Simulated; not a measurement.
# Energy of MnS along an even scaling of the cell

System: MnS (2 atoms in the cell).
Method: Kohn-Sham DFT of a periodic cell, PBE, built-in PAW, spin-polarised.

The 6 runs differ only in the geometry, by an even scaling of the cell at fixed fractional positions. The structure derives from a Materials Project entry.

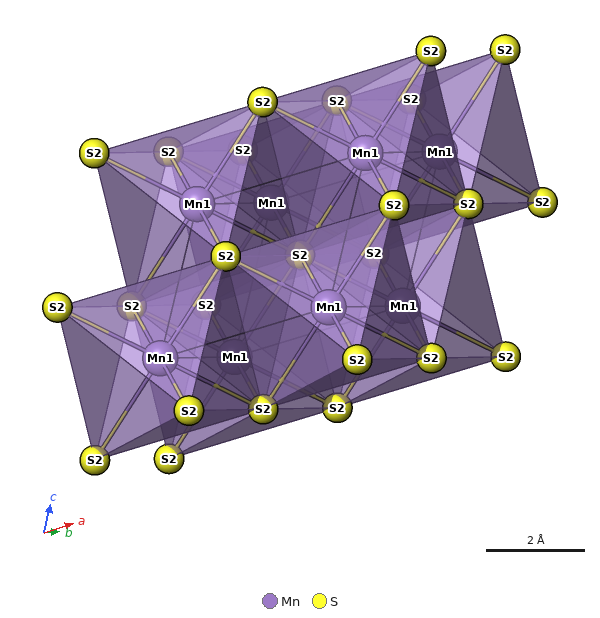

Figure 1. The structure of run 4 (polyhedral view of the cell of the calculation, seen at an oblique angle; polyhedra are completed across the faces of the cell; atoms are numbered from 1 in the order of the input).

## Input of run 4
```yaml
crystal:
  lattice:
    - [1.8299960138, 1.0565486912, 2.9709202777]
    - [-1.8299960138, 1.0565486912, 2.9709202777]
    - [0.0, -2.1130973823, 2.9709202777]
  atoms:
    - { symbol: Mn, position: [0.0, 0.0, 0.0], spin: 4.0 }
    - { symbol: S, position: [0.5, 0.5, 0.5] }
hamiltonian:
  xc: pbe
  pseudopotentials: { kind: paw }
magnetization:
  spin_polarized: true
kpoints:
  mp_grid: { grid: [9, 9, 9] }
scf:
  occupations: { method: fermi_dirac, width: 0.05 }
output:
  forces: true
  stress: true
  eigenvalues: true
```

Command:
```bash
dft run input.yaml --threads 2 --pin off --max-ram 5120MiB --backend cpu --events-out ev --progress --plain --runs-dir out
```

Lattice vectors (Å) and fractional positions of run 4:
```
   1.829996    1.056549    2.970920
  -1.829996    1.056549    2.970920
   0.000000   -2.113097    2.970920
Mn  0.000000  0.000000  0.000000
S   0.500000  0.500000  0.500000
```

Run 2 differs from it as follows:
```diff
-    - [1.8299960138, 1.0565486912, 2.9709202777]
-    - [-1.8299960138, 1.0565486912, 2.9709202777]
-    - [0.0, -2.1130973823, 2.9709202777]
+    - [1.8052633061, 1.0422692557, 2.9307677843]
+    - [-1.8052633061, 1.0422692557, 2.9307677843]
+    - [0.0, -2.0845385114, 2.9307677843]
```

## Results, with one run withheld

| run | volume per atom (Å³) | free energy per atom, from the lowest run given (meV) | pressure (GPa) |
| --- | --- | --- | --- |
| 1 | 16.199 | 2.13 | 1.51 |
| 2 | 16.543 | ? | ? |
| 3 | 16.888 | 0.00 | −0.50 |
| 4 | 17.233 | 2.23 | −1.58 |
| 5 | 17.577 | 6.78 | −2.64 |
| 6 | 18.267 | 22.24 | −4.50 |

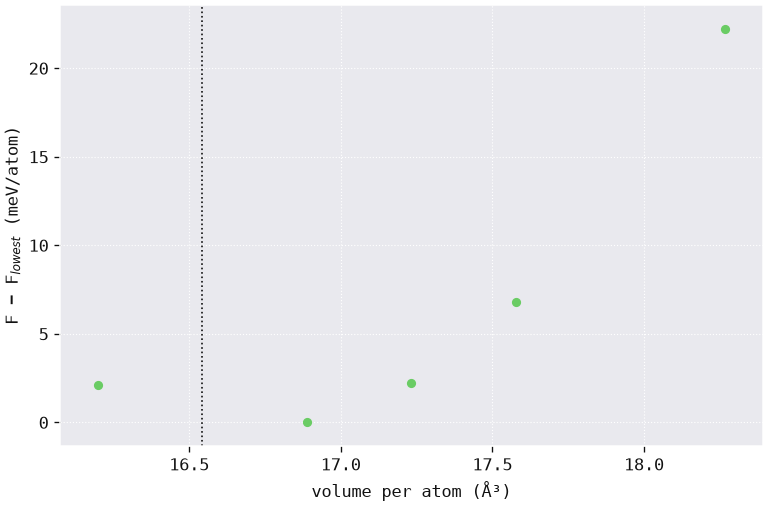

Figure 2. Free energy per atom of the runs given; the dotted line marks run 2.

Estimate the energy of run 2 from the others.

A cubic polynomial in V^(−2/3) (the Birch–Murnaghan form), fitted to the 5 runs given, misses them by at most 0.04 meV per atom. With x = V^(−2/3) − 0.15002 Å⁻², it reads F = 2.044 − 1622.7 x + 2.8993e+05 x² − 4.0393e+06 x³ (meV per atom). At run 2 it gives −0.06 meV per atom, and the run itself gives 0.00. The slope of the fit gives a pressure −dF/dV of 0.50 GPa there, and the run prints 0.49 GPa. The fit has its minimum at 16.709 Å³ per atom, where V d²F/dV² gives 50.6 GPa. Cell shape and fractional positions are held, so this is the stiffness under even scaling; the relaxed bulk modulus wasn't computed.

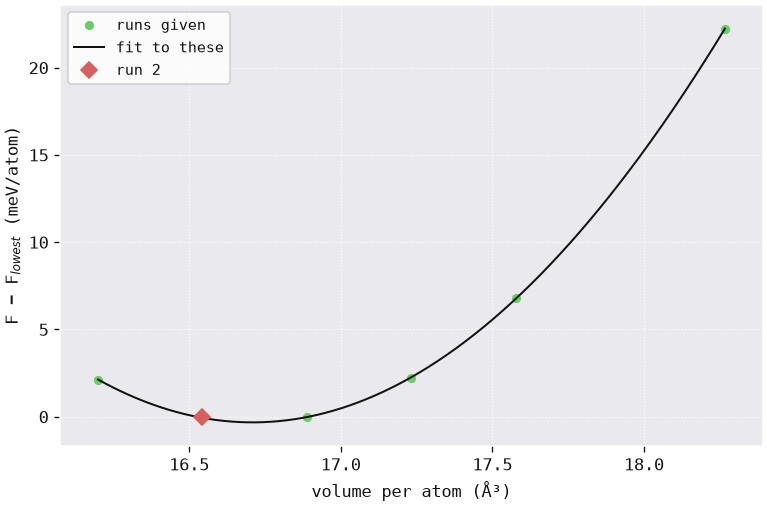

Figure 3. The fit and the withheld run.

## Output, shortened to warnings, some set-up lines, iterations and results (run 2)
```
Basis set: ecut = 420 eV, 645 PW (Γ), exchange–correlation on 50×50×50 points (8 copies of the dense FFT grid, shifted against one another)
Symmetry: 12 space group operations
k-points: 85 of 729
Initial density: superposition of atomic densities (chi_scale 0.1, normalization cell, long waves kept (reshape's long-wave potential 0.00 eV rms))
[...]
SCF iter   1: F=—  HF=-4801.572912 eV  |F-HF|=—  |Δ(HF+E_count)|=         —  Δρ=7.92e-2 (↑7.92e-2 ↓1.37e-2)  dr2=1.89e0  dr2_m=4.73e-1  M=4.461 μB ∫|m|=4.461 μB  β_m=0.30  …
SCF iter   2: F=—  HF=-4801.695634 eV  |F-HF|=—  |Δ(HF+E_count)|=   1.23e-1  Δρ=4.17e-2 (↑4.17e-2 ↓1.12e-2)  dr2=5.26e-1  dr2_m=1.63e-1  M=4.475 μB ∫|m|=4.475 μB  β_m=0.45  …
SCF iter   3: F=—  HF=-4801.840401 eV  |F-HF|=—  |Δ(HF+E_count)|=   1.45e-1  Δρ=9.82e-3 (↑9.82e-3 ↓5.77e-3)  dr2=6.05e-2  dr2_m=8.21e-3  M=4.490 μB ∫|m|=4.490 μB  β_m=0.60  …
SCF iter   4: F=—  HF=-4801.841922 eV  |F-HF|=—  |Δ(HF+E_count)|=   1.52e-3  Δρ=3.30e-3 (↑3.30e-3 ↓2.18e-3)  dr2=5.89e-3  dr2_m=2.34e-4  M=4.517 μB ∫|m|=4.517 μB  β_m=0.80  …
SCF iter   5: F=—  HF=-4801.844704 eV  |F-HF|=—  |Δ(HF+E_count)|=         —  Δρ=1.07e-3 (↑9.06e-4 ↓1.07e-3)  dr2=1.10e-3  dr2_m=6.41e-6  M=4.529 μB ∫|m|=4.529 μB  β_m=0.80  …
SCF iter   6: F=—  HF=-4801.844880 eV  |F-HF|=—  |Δ(HF+E_count)|=   1.76e-4  Δρ=6.85e-4 (↑6.85e-4 ↓3.77e-4)  dr2=1.82e-4  dr2_m=4.67e-5  M=4.531 μB ∫|m|=4.532 μB  β_m=0.84  …
SCF iter   7: F=—  HF=-4801.844911 eV  |F-HF|=—  |Δ(HF+E_count)|=   3.12e-5  Δρ=4.65e-4 (↑4.65e-4 ↓1.81e-4)  dr2=6.71e-5  dr2_m=1.46e-5  M=4.528 μB ∫|m|=4.528 μB  β_m=0.76  …
SCF iter   8: F=—  HF=-4801.844919 eV  |F-HF|=—  |Δ(HF+E_count)|=   8.15e-6  Δρ=1.49e-4 (↑7.86e-5 ↓1.49e-4)  dr2=1.33e-5  dr2_m=1.77e-6  M=4.528 μB ∫|m|=4.528 μB  β_m=0.88  …
SCF iter   9: F=—  HF=-4801.844930 eV  |F-HF|=—  |Δ(HF+E_count)|=   1.06e-5  Δρ=1.05e-4 (↑1.05e-4 ↓4.30e-5)  dr2=3.64e-6  dr2_m=3.42e-7  M=4.527 μB ∫|m|=4.527 μB  β_m=0.94  …
SCF iter  10: F=—  HF=-4801.844930 eV  |F-HF|=—  |Δ(HF+E_count)|=   4.45e-7  Δρ=1.21e-5 (↑9.47e-6 ↓1.21e-5)  dr2=9.41e-8  dr2_m=2.14e-9  M=4.527 μB ∫|m|=4.527 μB  β_m=0.97  …
SCF iter  11: F=-4801.844930 eV  HF=-4801.844930 eV  |F-HF|=2.63e-8  |Δ(HF+E_count)|=   1.31e-7  Δρ=7.92e-6 (↑2.97e-6 ↓7.92e-6)  dr2=3.54e-8  dr2_m=4.40e-9  M=4.527 μB …
SCF 1 converged in 11 iterations: F = -4801.844930 eV  dr2 = 3.54e-8
SCF converged after 11 iterations
Magnetization: 4.5271 μB (12.7636 up, 8.2364 down)
Absolute magnetization: 4.5275 μB (∫|ρ↑−ρ↓|, with the PAW one-centre terms)
Spin contamination: 0.0384 ħ² per cell (⟨S²⟩ above its minimum at these occupations)
Per-site moments (μB) at R_I (Å): [(4.043764412041491, 1.051078068164108), (0.13209207868656414, 1.051078068164108)]
Free energy (F): -4801.844930 eV
Harris-Foulkes:  -4801.844930 eV  (|F-HF|=2.63e-8)
Internal energy: -4801.835570 eV  (E = F + TS)
E sigma→0 (E₀):  -4801.840250 eV
Entropy (-TS):   -0.009360 eV (-4.680 meV/atom)
Fermi energy:    11.358796 eV
--- Per-component energies (eV) ---
  E_band       = -278.423022
  E_kinetic    = 407.868000
  E_local      = -2390.095549  (includes V_loc(G=0)·N_el)
  E_nonlocal   = 280.110873
  E_hartree    = 983.802022
  E_xc         = -208.808724
  E_vxc        = -230.315718  (∫ρ·V_xc dr)
  E_paw        = -1906.946235  (= ΣΔE_a)
  E_vpaw       = -313.602656  (= ΣTr[D̂ρ^β])
  E_aug_tail   = -0.000008  (compensation charges beyond the density's cutoff)
  E_ewald      = -1967.765949
  E_smearing   = -0.009360  (= −TS)
  E_closure    = -0.000000  (closes the sum)
  Σ components = -4801.844930   (vs F -4801.844930, Δ=0.00e0)
--- Forces (eV/Å), atoms counted from 1 ---
  atom   1  Mn    -0.00000000     0.00000000     0.00000000
  atom   2  S      0.00000000    -0.00000000    -0.00000000
  max |Σ_I F_I| component: 2.10e-30 eV/Å
--- Stress (GPa, compression-positive) ---
        0.345542      -0.000000       0.000000
        0.000000       0.345542       0.000000
       -0.000000       0.000000       0.791077
  P = ⅓ Tr σ = 0.4941 GPa (4.941 kbar)
```

Timing: 6 timed runs behind this (PBE single point; inputs of 2 atoms) took 2.5 to 3.4 s of wall time each (median 3.1 s), on 2 threads of Arm Neoverse V2. The hosts were shared, so the times are rough. The program was a development build.
